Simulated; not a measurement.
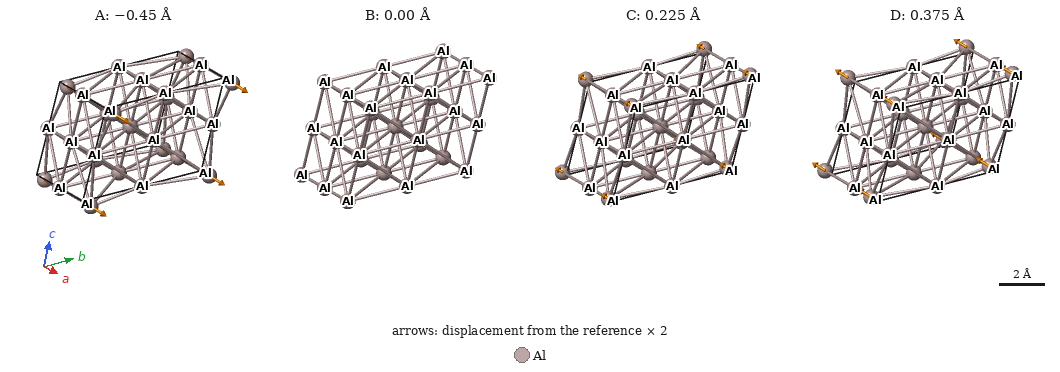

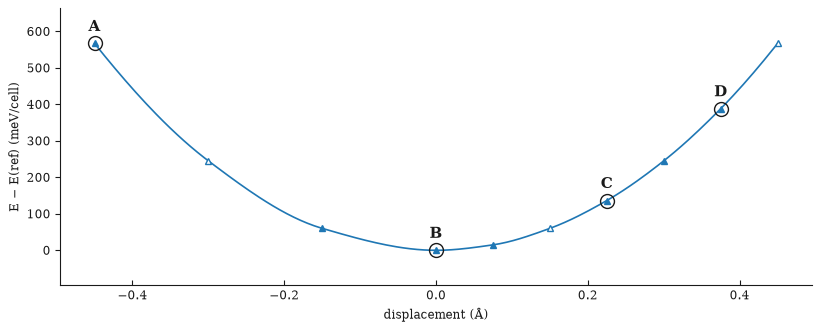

A scan of a crystal of Al (Fm-3m): an Al atom (one in each cell of 8 atoms) is moved towards the nearest copy of atom 8 (Al) at 3.983 Å, all else fixed. The lettered frames are marked on the plot. Hollow markers are points alike by symmetry, not computed again. The picture is a ball-and-stick view of the cell of the calculation, seen slightly off an axis. Orange arrows: displacements from the reference.

Method: DFT PBE+D3(BJ), scalar-relativistic, plane waves, PAW. Set-up: plane-wave cutoff 420 eV; k-point mesh 14 × 14 × 14; occupations gaussian; smearing width 0.15 eV; no spin polarisation. Energies (free energies at the smearing named) are counted from the relaxed crystal.

### What does the scan show?

The lowest computed point lies at the displacement 0.00 Å (0 meV/cell). A fit over the points gives a curvature at zero of about 5.3 eV/Å². The well is symmetric. At the highest point the shortest interatomic distance is 2.52 Å, against 2.82 Å in the reference. The distortion takes the space group from Fm-3m to I4mm.

Time and hardware: 7 of the runs behind this (PBE+D3(BJ) single point; inputs of 8 atoms) needed 4.5 to 16 s of wall time each (median 12 s), on one thread of AMD EPYC 9R45 (Zen 5). The hosts were shared, so the times are rough. The program was a development build.
